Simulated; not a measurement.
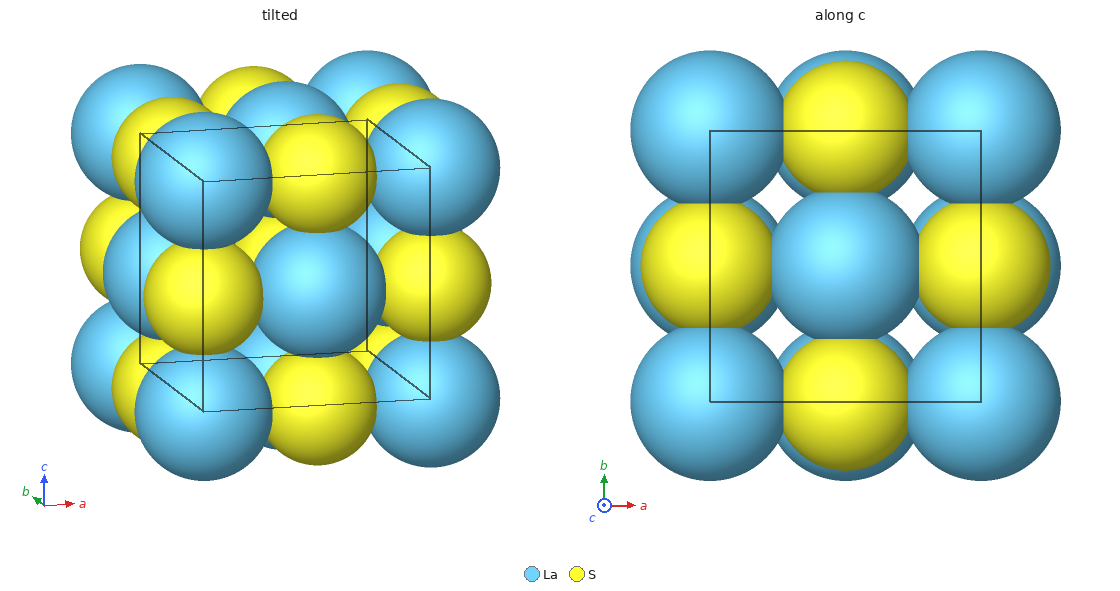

LaS, rock salt (NaCl type), space group Fm-3m (No. 225), a = 5.854 Å, b = 5.854 Å, c = 5.854 Å, α = 90.00°, β = 90.00°, γ = 90.00°. View slightly off an axis and along the c axis, drawn as a space-filling model. Atoms at the boundary of the conventional unit cell (the box) are drawn once for each face, edge or corner they touch. This one geometry was run with four functionals. The cell is a structure as deposited in the Crystallography Open Database.

Alike in all runs: unnamed code; potentials built-in PAW; cutoff 420 eV; k mesh 5 × 5 × 5 on the run's cell of 2 atoms; occupations fermi-dirac, width 0.05 eV; no spin polarisation; no spin-orbit coupling. All runs are metallic.

```tsv
level	pressure (GPa)
PBE0	?
PBEsol	-2.1
HSE06	0.2
LDA	-3.8
```

Fill in the row of PBE0.

Pressure 0.2 GPa. That is level with HSE06 in pressure.

Order the levels by the equilibrium volume that these pressures point to, smallest first.

LDA (-3.8 GPa), PBEsol (-2.1 GPa), HSE06 and PBE0 (0.2 GPa). A higher pressure at one volume points to a larger equilibrium volume, as long as the bulk moduli are alike; rows a few tenths of a GPa apart can't be told apart.

Notes on single rows: PBE0 and HSE06: the k mesh is coarse (spacing up to 0.37 Å⁻¹), so the values aren't converged, least of all with exact exchange; PBE0, PBEsol, HSE06 and LDA: the k mesh is coarse (spacing up to 0.37 Å⁻¹), so the values aren't converged.

Caveat: an odd number of electrons without spin polarisation forces a metal, and a magnetic or distorted state may lie lower; rows whose functional differs from that of their potentials carry a shift in pressure and volume, which can reorder them.

Cost: 4 timed runs behind this (inputs of 2 atoms) took 1.1 to 21 s of wall time each, on 2 threads of Intel Xeon Platinum 8375C (Ice Lake). Launch command: `dft run input.yaml --threads 2 --pin off --max-ram 5632MiB --backend cpu --events-out ev --progress --plain --runs-dir out`. The hosts were shared, and the program was a development build.
